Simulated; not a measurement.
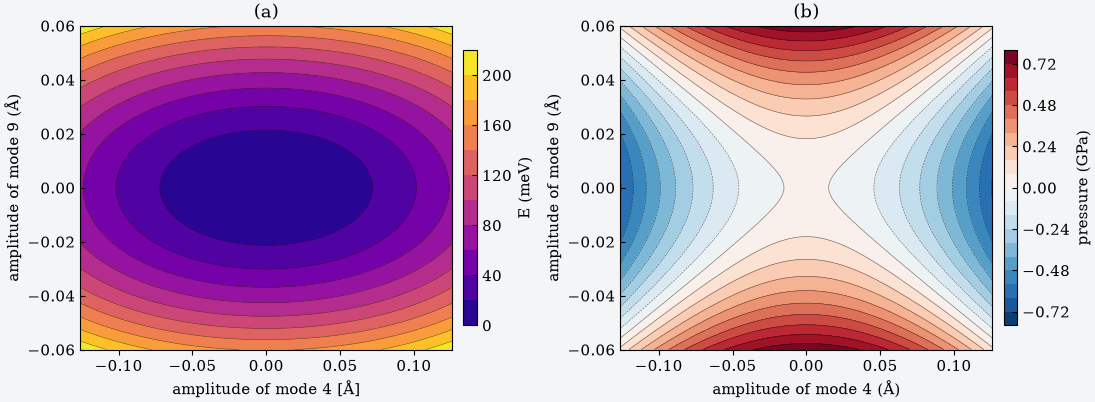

Si (Fd-3m, No. 227; 4 atoms in the cell). 
- The energy is mapped over two normal modes frozen in (zone-centre modes of the 4-atom cell of this scan, which folds in the wave vector (0, 1/2, 1/2) of the primitive cell).
- Coordinates scanned: (1) amplitude of mode 4 (135 cm⁻¹), largest displacement; (2) amplitude of mode 9 (461 cm⁻¹), largest displacement.
- Nothing is relaxed (the cell and all other modes fixed).
- The grid has 7 × 7 points; 16 points were computed and 33 follow by symmetry.
- Points are written as (first, second).
- Energies are in meV per cell, from the lowest grid point.
- All numbers below come from an electronic-structure code, DFT LDA, scalar-relativistic, plane waves, PAW. Settings: cutoff 420 eV, k-mesh 10×10×6 in the order of the run's cell vectors, gaussian smearing 0.05 eV, no spin polarisation.

Panel (a) is the energy; panel (b) is the computed pressure, in GPa.

Drawn: filled contours. Between grid points the surface is interpolated.

How does the pressure vary over the map, and what is it at the lowest grid point?

It runs from −0.65 GPa at (−0.126 Å, 0.00 Å) to 0.78 GPa at (0.000 Å, −0.06 Å). At the lowest grid point, (0.000 Å, 0.00 Å), it is 0.01 GPa.

PAW datasets: the set soft_1.

The run behind this (4 atoms in its input) took 10 min of wall time on one thread of Arm Neoverse N1. The command was `dft run input.yaml --threads 1 --pin off --max-ram 2048MiB --backend cpu --events-out ev --progress --plain --runs-dir out`. The host was shared with other jobs. The program was a development build.
